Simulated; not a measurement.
```yaml
crystal:
  lattice:
    - [-5.01223, 2.89381, 3.29488]
    - [0.00000, -5.78762, 3.29488]
    - [5.01223, 2.89381, 3.29488]
  atoms:
    - { symbol: Fe, position: [0.13476, 0.63746, 0.88360] }
    - { symbol: B, position: [0.49809, 0.49307, 0.99435] }
    - { symbol: B, position: [0.76299, 0.26337, 0.01421] }
    - { symbol: B, position: [0.99628, 0.74833, 0.24932] }
    - { symbol: B, position: [0.99225, 0.99816, 0.99440] }
    - { symbol: B, position: [0.24534, 0.49295, 0.24686] }
    - { symbol: B, position: [0.51332, 0.26255, 0.26222] }
    - { symbol: B, position: [0.76398, 0.76653, 0.51288] }
    - { symbol: B, position: [0.76317, 0.01437, 0.26295] }
    - { symbol: B, position: [0.00416, 0.50437, 0.49978] }
    - { symbol: B, position: [0.26523, 0.26330, 0.51181] }
    - { symbol: B, position: [0.50054, 0.74842, 0.74530] }
    - { symbol: B, position: [0.51405, 0.01437, 0.51208] }
    - { symbol: B, position: [0.75099, 0.50446, 0.75314] }
    - { symbol: B, position: [0.00234, 0.24925, 0.75124] }
    - { symbol: B, position: [0.24548, 0.99817, 0.74112] }
    - { symbol: N, position: [0.60051, 0.10083, 0.34942] }
    - { symbol: N, position: [0.84568, 0.84679, 0.34587] }
    - { symbol: N, position: [0.07942, 0.57922, 0.32828] }
    - { symbol: N, position: [0.34562, 0.09658, 0.59316] }
    - { symbol: N, position: [0.34528, 0.34462, 0.34462] }
    - { symbol: N, position: [0.59702, 0.84685, 0.59466] }
    - { symbol: N, position: [0.84640, 0.59552, 0.59529] }
    - { symbol: N, position: [0.07625, 0.07644, 0.82514] }
    - { symbol: N, position: [0.09406, 0.34519, 0.59410] }
    - { symbol: N, position: [0.31680, 0.81710, 0.79907] }
    - { symbol: N, position: [0.57957, 0.57939, 0.82848] }
    - { symbol: N, position: [0.84428, 0.09659, 0.09454] }
    - { symbol: N, position: [0.84528, 0.34526, 0.84303] }
    - { symbol: N, position: [0.05022, 0.81716, 0.06575] }
    - { symbol: N, position: [0.31113, 0.54476, 0.05999] }
    - { symbol: N, position: [0.59579, 0.34470, 0.09425] }
```

Spin-polarised.

Method: DFT PBE+D3(BJ), scalar-relativistic, plane waves, PAW.

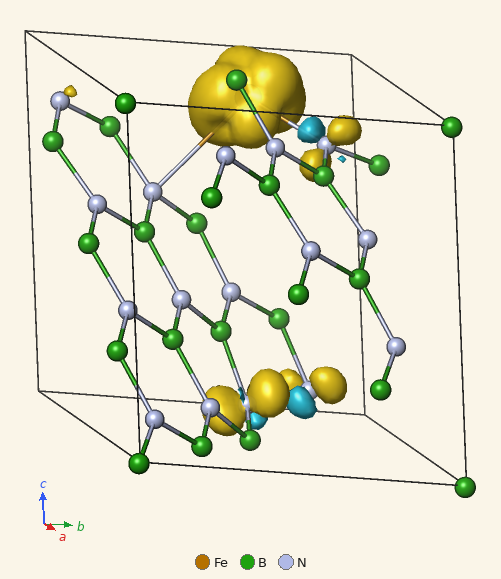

FeB₁₅N₁₆ (cell charge +1, with a compensating background) (cell with a defect). Isosurfaces of the spin density at +0.05 (yellow) and −0.05 e/Å³ (cyan), seen slightly off an axis. Sticks mark near contacts.

The density is the valence pseudo-density of a PAW calculation; it isn't the true density close to the nuclei.

Describe the spin distribution.

Answer. The spin density sits on Fe: +1.4 μB in one cell of 32 atoms, with smaller moments on other sites: N (up to +0.05 μB): a single local moment. The cell of the calculation (32 atoms) carries 2.0 μB of net spin moment.

Cost: the PBE+D3(BJ) relaxation behind this (32 atoms in its input) took 5.4 min of wall time on 4 threads of Arm Neoverse V1, with a peak memory of 0.97 GiB. Launch command: `dft run input.yaml --threads 4 --pin off --max-ram 10240MiB --backend cpu --events-out ev --progress --plain --runs-dir out`. The host was shared, so the time is rough. The program was a development build.
